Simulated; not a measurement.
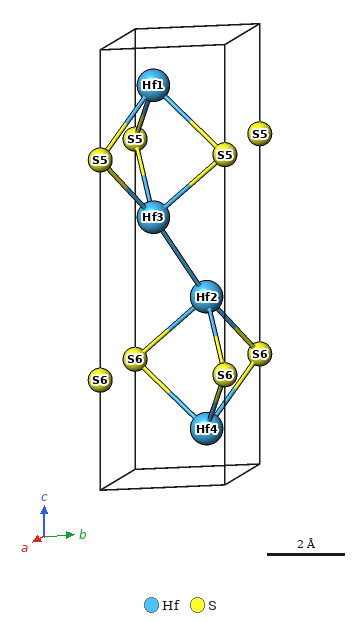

*The input geometry (ball-and-stick view of the cell of the calculation, seen slightly off an axis; atoms are numbered from 1 in the order of the input). An atom can appear more than once, as a periodic image.*

Near neighbours in the periodic cell (some may lie outside the picture): Hf has 3 Hf at 3.05 Å and 3 S at 2.62 Å; S has 6 Hf at 2.62 Å.

Single-point calculation of Hf2S

Hf2S (6 atoms in the cell), computed with DFT PBEsol, scalar-relativistic, plane waves, PAW, no spin polarisation.

The structure derives from a Materials Project entry. It belongs to a series of runs on one base structure; here: ecut: 460 eV. Figures and captions count atoms from 1; the log counts them from 0 in places.

## The input
```yaml
crystal:
  lattice:
    - [3.3742737662, 0.0, 0.0]
    - [-1.6871368831, 2.9222068008, 0.0]
    - [0.0, 0.0, 11.71740703]
  atoms:
    - { symbol: Hf, position: [0.6666666667, 0.3333333333, 0.89981164] }
    - { symbol: Hf, position: [0.3333333333, 0.6666666667, 0.39981164] }
    - { symbol: Hf, position: [0.6666666667, 0.3333333333, 0.60018836] }
    - { symbol: Hf, position: [0.3333333333, 0.6666666667, 0.10018836] }
    - { symbol: S, position: [0.0, 0.0, 0.75] }
    - { symbol: S, position: [0.0, 0.0, 0.25] }
basis:
  ecutwfc: 460
kpoints:
  mp_grid: { grid: [12, 12, 4] }
hamiltonian:
  xc: pbesol
scf:
  occupations: { method: gaussian, width: 0.1 }
output:
  forces: true
  stress: true
  eigenvalues: true
  write_density: true
  write_potential: true
  elf: true
  volumetric_format: npy
```

Launched with:
```bash
dft run input.yaml --threads 1 --pin off --max-ram 2560MiB --backend cpu --events-out ev --progress --plain --runs-dir out
```

## The program's output
```
Engine: dft, x86_64-unknown-linux-gnu
Pseudopotentials: kind: paw
Pseudopotential: Hf, paw, valence charge 26, recommended cutoff 420 eV (normal), Hf.paw
Pseudopotential: S, paw, valence charge 6, recommended cutoff 420 eV (normal), S.paw
Functional definition: PBEsol
  exchange = pbesol_x
  correlation = pbesol_c
Crystal: 6 atoms, lattice volume = 115.537 Å³
Basis set: ecut = 460 eV, 2579 PW (Γ), exchange–correlation on 48×48×180 points (8 copies of the dense FFT grid, shifted against one another)
Bands: 70, of which v1, the nominal top of the filled ones, is band 58 counted from 1 (57 counted from 0)
Symmetry: 24 space group operations
Space group: P63/mmc (ITA 194), of the structure as read, at distance tolerance 4.9e-5 Å
k-points: 57 of 576
Non-local potential: Hf, projectors of the file, l = 0: 3, l = 1: 2, l = 2: 2, l = 3: 3
Non-local potential: S, projectors of the file, l = 0: 2, l = 1: 2, l = 2: 2
PAW form: soft (Blöchl's): semilocal exchange-correlation on the pseudo side does not see the compensation charge
PAW frozen core: Hf, regenerated for the run's functional, and the local potential with it (the file was generated under x = pbe(κ = 0.804, μ = 0.2195149727645171), c = pbe(β = 0.06672455060314922))
PAW frozen core: S, regenerated for the run's functional, and the local potential with it (the file was generated under x = pbe(κ = 0.804, μ = 0.2195149727645171), c = pbe(β = 0.06672455060314922))
PAW one-centre angular grid: Hf, 590 points (default); XC on 64 Gauss nodes
PAW one-centre angular grid: S, 110 points (default); XC on 64 Gauss nodes
Initial density: superposition of atomic densities (neutral atoms: chi_scale 0, normalization atom), corrected by the library's trained network
Initial wavefunctions: pseudopotential atomic-orbital guess
Functional: x = pbesol(κ = 0.804, μ = 0.12345679012345678), c = pbesol(β = 0.046)
SCF iter   1: F=—  HF=-64168.522234 eV  |F-HF|=—  |Δ(HF+E_count)|=         —  Δρ=5.09e-3  dr2=5.34e-2  ethr=1.77e-3  ⟨swp⟩=5.1  Hψ=12879  notcnv=0  defer=13
preconditioner: auto → Kerker (q_TF=auto, 2.730 Å⁻¹)  [metal: Δε(μ)=0.008 eV  Ē_g=17.039 eV  σ=0.100 eV  W_gap=0.05  n_scr=52 (ndim 8)  ℏωp=35.9 eV  f_vac=0.000  D(μ)=2.95/eV (n_scr^D=8)]
SCF iter   2: F=—  HF=-64168.518681 eV  |F-HF|=—  |Δ(HF+E_count)|=   3.55e-3  Δρ=3.23e-3  dr2=2.50e-2  ethr=4.61e-5  ⟨swp⟩=1.6  Hψ=4687  notcnv=0  defer=16
SCF iter   3: F=—  HF=-64168.514955 eV  |F-HF|=—  |Δ(HF+E_count)|=   3.73e-3  Δρ=8.45e-4  dr2=1.70e-3  ethr=2.15e-5  ⟨swp⟩=2.2  Hψ=5696  notcnv=0  defer=16
SCF iter   4: F=—  HF=-64168.513962 eV  |F-HF|=—  |Δ(HF+E_count)|=   9.93e-4  Δρ=5.69e-4  dr2=6.54e-4  ethr=1.47e-6  ⟨swp⟩=2.0  Hψ=6519  notcnv=0  defer=16
SCF iter   5: F=—  HF=-64168.513821 eV  |F-HF|=—  |Δ(HF+E_count)|=   1.41e-4  Δρ=1.73e-4  dr2=3.92e-5  ethr=5.64e-7  ⟨swp⟩=2.0  Hψ=6095  notcnv=0  defer=16
SCF iter   6: F=—  HF=-64168.513782 eV  |F-HF|=—  |Δ(HF+E_count)|=   3.94e-5  Δρ=5.71e-5  dr2=5.10e-6  ethr=3.38e-8  ⟨swp⟩=3.0  Hψ=6696  notcnv=0  defer=16
SCF iter   7: F=—  HF=-64168.513782 eV  |F-HF|=—  |Δ(HF+E_count)|=   4.18e-7  Δρ=1.19e-5  dr2=2.01e-7  ethr=4.39e-9  ⟨swp⟩=2.0  Hψ=6094  notcnv=0  defer=16
SCF iter   8: F=-64168.513781 eV  HF=-64168.513781 eV  |F-HF|=3.10e-9  |Δ(HF+E_count)|=   6.34e-9  Δρ=2.45e-6  dr2=8.20e-9  ethr=8.62e-11  ⟨swp⟩=12.6  Hψ=29441  notcnv=0
SCF 1 converged in 8 iterations: F = -64168.513781 eV  dr2 = 8.20e-9
  greatest PAW one-centre occupation: 0.998 electrons in one spin orbital (limit 2), on the Hf atom at site 3 (counted from 0), in its partial waves of l = 3
```

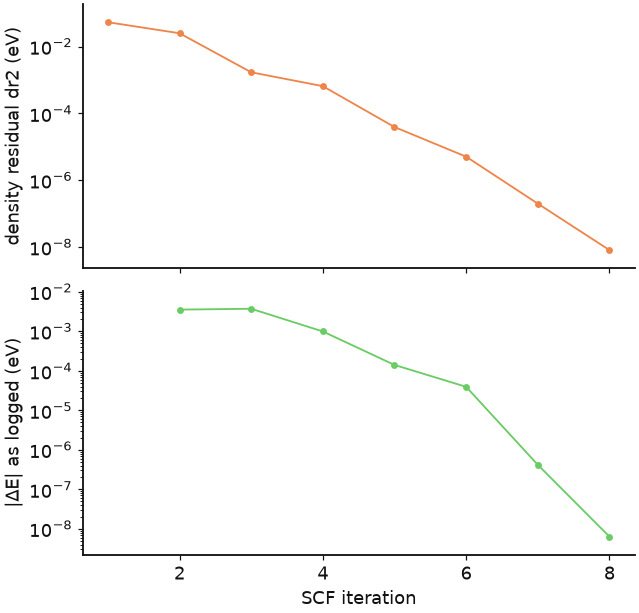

*Convergence of the self-consistent field: density residual dr2 and size of the energy change against the SCF iteration.*

The residual falls at every step.

```
SCF converged after 8 iterations
Free energy (F): -64168.513781 eV
Harris-Foulkes:  -64168.513781 eV  (|F-HF|=3.10e-9)
Internal energy: -64168.498483 eV  (E = F + TS)
E sigma→0 (E₀):  -64168.506132 eV
Entropy (-TS):   -0.015299 eV (-2.550 meV/atom)
Fermi energy:    18.333743 eV
--- Per-component energies (eV) ---
  E_band       = 64.314659
  E_kinetic    = 1911.732012
  E_local      = -22284.697350  (includes V_loc(G=0)·N_el)
  E_nonlocal   = -4898.255316
  E_hartree    = 10453.117748
  E_xc         = -1385.165462
  E_vxc        = -1241.573960  (∫ρ·V_xc dr)
  E_paw        = -28396.137989  (= ΣΔE_a)
  E_vpaw       = 5670.879411  (= ΣTr[D̂ρ^β])
  E_aug_tail   = 0.000000  (compensation charges beyond the density's cutoff)
  E_ewald      = -19574.220391
  E_core_change = 5.128265  (= ΣΔE_core)
  E_smearing   = -0.015299  (= −TS)
  E_closure    = 0.000000  (closes the sum)
  Σ components = -64168.513781   (vs F -64168.513781, Δ=0.00e0)
--- Forces (eV/Å), atoms counted from 1 ---
  atom   1  Hf    -0.00000000    -0.00000000    -0.19578756
  atom   2  Hf     0.00000000     0.00000000    -0.19578756
  atom   3  Hf    -0.00000000    -0.00000000     0.19578756
  atom   4  Hf     0.00000000     0.00000000     0.19578756
  atom   5  S      0.00000000     0.00000000     0.00000000
  atom   6  S      0.00000000     0.00000000     0.00000000
  max |Σ_I F_I| component: 5.55e-17 eV/Å
--- Stress (GPa, compression-positive) ---
       -2.985667       0.000000       0.000000
        0.000000      -2.985667      -0.000000
        0.000000      -0.000000      -2.552876
  P = ⅓ Tr σ = -2.8414 GPa (-28.414 kbar)
--- Band table (eV; the first three rows and the last of 57) ---
  k-point 0: bands = ["-43.8629", "-43.8599", "-43.8150", "-43.8120", "-12.9109", "-12.7938", "-12.4506", "-12.3798", "-12.3798", "-12.3705", "-12.3705", "-12.3222", "-12.2770", "-12.2770", "-12.2675", "-12.2675", "2.9345", "3.0572", "6.1558", "6.1572", "6.1572", "6.1673", "6.1689", "6.1689", "6.1692", "6.1692", "6.1747", "6.1747", "6.1806", "6.1828", "6.1930", "6.1992", "6.2022", "6.2024", "6.2024", "6.2032", "6.2032", "6.2059", "6.2089", "6.2089", "6.2159", "6.2159", "6.2411", "6.2412", "6.2450", "6.2451", "10.4322", "11.3793", "13.7468", "14.8883", "14.8883", "15.0837", "15.0837", "15.2715", "16.7784", "18.1889", "18.2894", "18.7439", "18.7439", "18.8392", "18.8392", "19.1047", "19.1047", "20.1924", "20.1924", "20.9024", "21.1163", "21.1163", "21.4369", "21.5143"]
  k-point 1: bands = ["-43.8625", "-43.8603", "-43.8146", "-43.8124", "-12.8971", "-12.8158", "-12.4269", "-12.3785", "-12.3785", "-12.3720", "-12.3720", "-12.3377", "-12.2755", "-12.2755", "-12.2688", "-12.2688", "2.9520", "3.0387", "6.1569", "6.1584", "6.1584", "6.1646", "6.1661", "6.1661", "6.1706", "6.1706", "6.1740", "6.1740", "6.1815", "6.1841", "6.1919", "6.1972", "6.2039", "6.2039", "6.2041", "6.2042", "6.2042", "6.2065", "6.2087", "6.2087", "6.2145", "6.2145", "6.2411", "6.2411", "6.2450", "6.2451", "10.5397", "11.1912", "14.0056", "14.9150", "14.9150", "15.0530", "15.0530", "15.0620", "16.8776", "17.6270", "18.6789", "18.6789", "18.7759", "18.7759", "18.9591", "19.3657", "19.3657", "20.2761", "20.2761", "20.4384", "20.7677", "20.7677", "21.3042", "21.3042"]
  k-point 2: bands = ["-43.8614", "-43.8614", "-43.8135", "-43.8135", "-12.8603", "-12.8603", "-12.3785", "-12.3785", "-12.3753", "-12.3753", "-12.3753", "-12.3753", "-12.2720", "-12.2720", "-12.2720", "-12.2720", "2.9949", "2.9949", "6.1600", "6.1600", "6.1619", "6.1619", "6.1619", "6.1619", "6.1723", "6.1723", "6.1723", "6.1723", "6.1835", "6.1835", "6.1935", "6.1935", "6.2052", "6.2052", "6.2052", "6.2052", "6.2062", "6.2062", "6.2108", "6.2108", "6.2108", "6.2108", "6.2411", "6.2411", "6.2450", "6.2450", "10.8300", "10.8300", "14.5541", "14.5541", "14.9820", "14.9820", "14.9820", "14.9820", "17.1662", "17.1662", "18.6828", "18.6828", "18.6828", "18.6828", "19.7205", "19.7205", "19.8916", "19.8916", "19.8916", "19.8916", "20.8899", "20.8899", "20.8899", "20.8899"]
  k-point 56: bands = ["-43.8191", "-43.8191", "-43.8163", "-43.8163", "-12.7397", "-12.7397", "-12.7016", "-12.7016", "-12.6773", "-12.6773", "-12.4812", "-12.4812", "-12.4102", "-12.4102", "-12.3661", "-12.3661", "4.2195", "4.2195", "6.1687", "6.1687", "6.1768", "6.1768", "6.1791", "6.1791", "6.1794", "6.1794", "6.1860", "6.1860", "6.1888", "6.1888", "6.1941", "6.1941", "6.1960", "6.1960", "6.2004", "6.2004", "6.2082", "6.2082", "6.2110", "6.2110", "6.2298", "6.2298", "6.2299", "6.2299", "6.2565", "6.2565", "11.8516", "11.8516", "12.0331", "12.0331", "12.7511", "12.7511", "16.6070", "16.6070", "17.0557", "17.0557", "17.5363", "17.5363", "18.4798", "18.4798", "20.4979", "20.4979", "21.0675", "21.0675", "21.5755", "21.5755", "22.2590", "22.2590", "22.4545", "22.4545"]
```

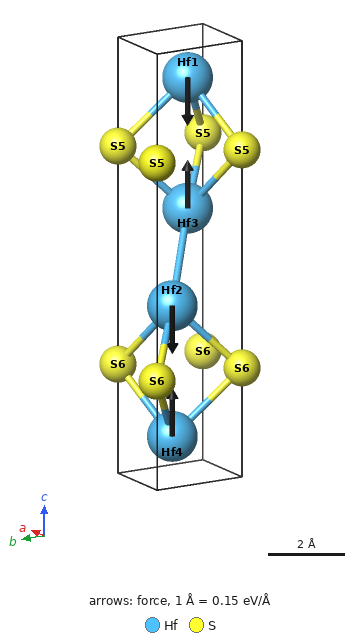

*Forces on the atoms as black arrows (ball-and-stick view of the cell of the calculation, seen at an oblique angle; atoms are numbered from 1 in the order of the input).*

The largest act on all 4 Hf atoms (0.20 eV/Å). The geometry is not a stationary point of this energy.

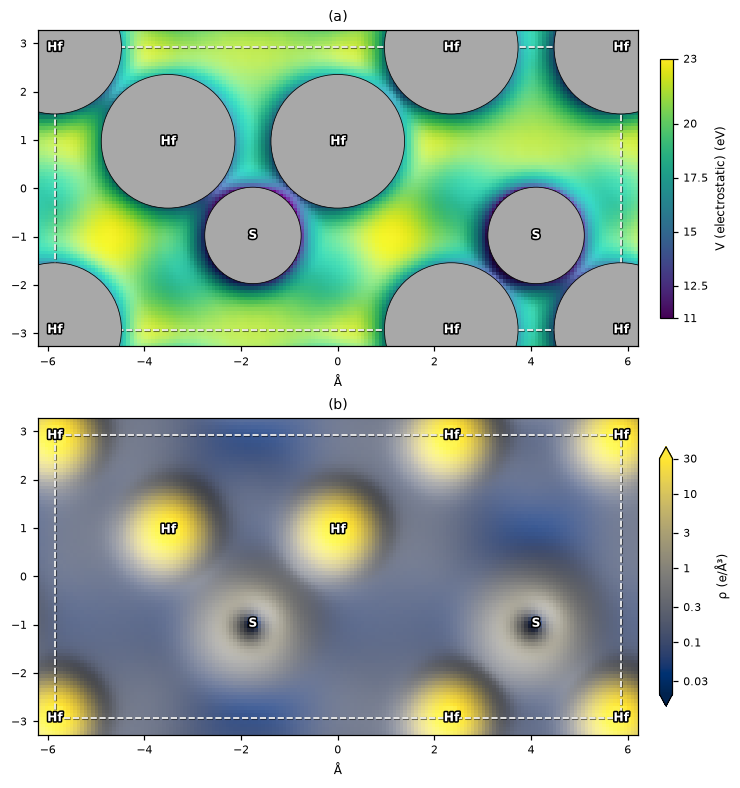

*(a) electrostatic potential (local pseudopotential plus Hartree) felt by an electron; (b) valence pseudo-density on the (110) plane of the conventional cell. Grey discs, where drawn, cover atomic cores.*

Atoms in the plane: Hf and S. Hf–S (2.62 Å): ρ at the midpoint is about 0.36 e/Å³. Hf–Hf (3.05 Å): the density is about 0.21 e/Å³ at the midpoint. Away from the nuclei the density in this plane falls to 0.06 e/Å³ at its lowest. Outside the cores the potential energy rises away from the atoms and is highest about 2.3 Å from the nearest atoms; outside the discs it spans about 11 eV, and its zero is arbitrary. The plotted fields are those of the smooth pseudo-waves, so they aren't physical inside the PAW spheres.

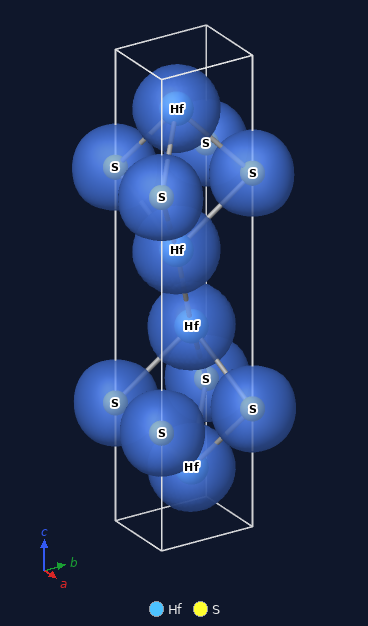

*Isosurface of the valence pseudo-density at 0.5 e/Å³ (blue), seen slightly off an axis. Sticks mark near contacts. The outline is the cell set on symmetry axes.*

At this value the density breaks into separate islands; it holds about 85 % of the electrons treated as valence (semicore included). It is pinched off along the Hf–S (2.62 Å) and Hf–Hf (3.05 Å) contacts. On the grid the lowest density along these lines, outside the cores, is 0.36 e/Å³ (Hf–S, 2.62 Å) and 0.21 e/Å³ (Hf–Hf, 3.05 Å).

## Summary

```csv
quantity,value
outcome,converged
space group (tolerance 0.01 Å),P6₃/mmc (194)
electrons treated,116
free energy,−64168.5138 eV
Fermi energy,18.334 eV
gap on the k-point mesh,none (metallic)
pressure,−2.84 GPa
largest force (length of the vector),0.196 eV/Å
hardware,"1 thread of AMD EPYC (Zen 5), 32 GiB of memory available, shared host"
wall time,9.9 s
peak memory,0.69 GiB
```

## Remarks

Spin–orbit coupling is left out, which matters for Hf.
